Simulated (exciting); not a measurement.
**A series of single points on TiS2**

System: TiS2 (P-3m1, 3 atoms in the cell).
Method: Kohn-Sham DFT of a periodic cell, PBE, all-electron LAPW+lo, shipped species files, no spin polarisation (exciting sodium).

The 7 runs differ only in the geometry, by an even scaling of the cell at fixed fractional positions. The structure derives from an entry of the Crystallography Open Database.

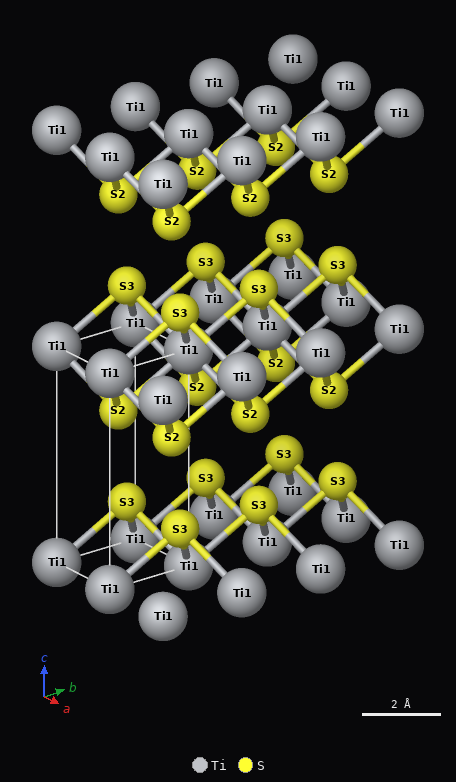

Figure 1. The structure of run 4 (ball-and-stick view of the cell of the calculation, repeated 2 × 3 × 2, seen slightly off an axis; atoms are numbered from 1 in the order of the input).

## Input of run 4
```
<input>
  <title>TiS2</title>
  <structure speciespath="./" tshift="false">
    <crystal scale="1">
      <basevect>6.447745537223 0.000000000000 0.000000000000</basevect>
      <basevect>-3.223872768612 5.583911432349 0.000000000000</basevect>
      <basevect>0.000000000000 0.000000000000 10.761990279744</basevect>
    </crystal>
    <species speciesfile="Ti.xml" rmt="2">
      <atom coord="0.000000000000 0.000000000000 0.000000000000"/>
    </species>
    <species speciesfile="S.xml" rmt="1.9">
      <atom coord="0.666666666700 0.333333333300 0.750000000000"/>
      <atom coord="0.333333333300 0.666666666700 0.250000000000"/>
    </species>
  </structure>
  <groundstate do="fromscratch" ngridk="9 9 5" rgkmax="7.6" gmaxvr="14" lmaxapw="10" lmaxmat="10" lmaxvr="8" xctype="GGA_PBE" stype="Fermi Dirac" swidth="0.00183747" nempty="16" ValenceRelativity="iora*" epsengy="1e-06" epspot="1e-06" maxscl="80" tforce="true" outputlevel="normal"/>
</input>
```

Command:
```bash
OMP_NUM_THREADS=1 exciting_smp
```

Run 5 has the same physical settings and fractional positions; its lattice vectors (Å) are:
```
   3.434597    0.000000    0.000000
  -1.717298    2.974448    0.000000
   0.000000    0.000000    5.732716
```

## Results, with one run withheld

```tsv
run	volume per atom (Å³)	free energy per atom, from the lowest run given (meV)
1	17.991	25.27
2	18.374	11.26
3	18.756	3.12
4	19.139	0.00
5	19.522	?
6	19.905	7.30
7	20.287	16.88
```

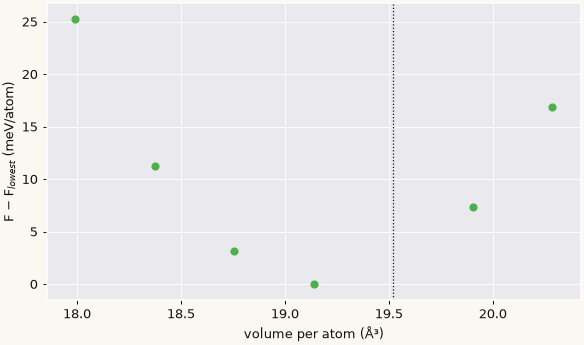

Figure 2. Free energy per atom of the runs given; the dotted line marks run 5.

What should run 5 give?

A cubic polynomial in V^(−2/3) (the Birch–Murnaghan form), fitted to the 6 runs given, misses them by at most 0.05 meV per atom. With x = V^(−2/3) − 0.14021 Å⁻², it reads F = 0.29066 + 965.69 x + 6.6613e+05 x² + 2.241e+05 x³ (meV per atom). At run 5 it gives 1.55 meV per atom, and the run itself gives 1.49. The fit has its minimum at 19.196 Å³ per atom, where V d²F/dV² gives 96.1 GPa. Cell shape and fractional positions are held, so this is the stiffness under even scaling; the relaxed bulk modulus wasn't computed and can be far lower in a crystal of layers, chains or molecules like this one.

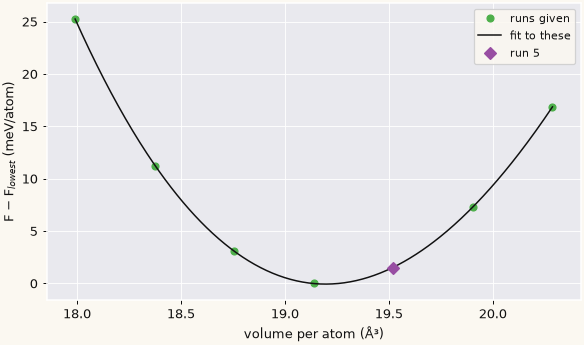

Figure 3. The fit and the withheld run.

## Some lines of the output (run 5)
```
[...]
 DOS at Fermi energy (states/Ha/cell)       :        16.28360680
 Absolute change in total energy   (target) :  0.545361E-04  ( 0.100000E-05)
 Total energy                               :     -1652.35253656
 Fermi energy                               :         0.20147981
 DOS at Fermi energy (states/Ha/cell)       :        16.28378368
 Absolute change in total energy   (target) :  0.223913E-04  ( 0.100000E-05)
 Total energy                               :     -1652.35253682
 DOS at Fermi energy (states/Ha/cell)       :        16.28377854
 Absolute change in total energy   (target) :  0.258049E-06  ( 0.100000E-05)
 Total energy                               :     -1652.35253650
 DOS at Fermi energy (states/Ha/cell)       :        16.28377743
 Absolute change in total energy   (target) :  0.317667E-06  ( 0.100000E-05)
 Total energy                               :     -1652.35253645
 DOS at Fermi energy (states/Ha/cell)       :        16.28377787
```

Wall time of the runs with 3 atoms in the input: PBE equation of state (6 runs), 3.3 to 4.8 min each; PBE single point, 4 min. They ran on one thread of AMD EPYC 7R43 (Zen 3). Each time covers all that its run computed. The hosts were shared with other jobs.
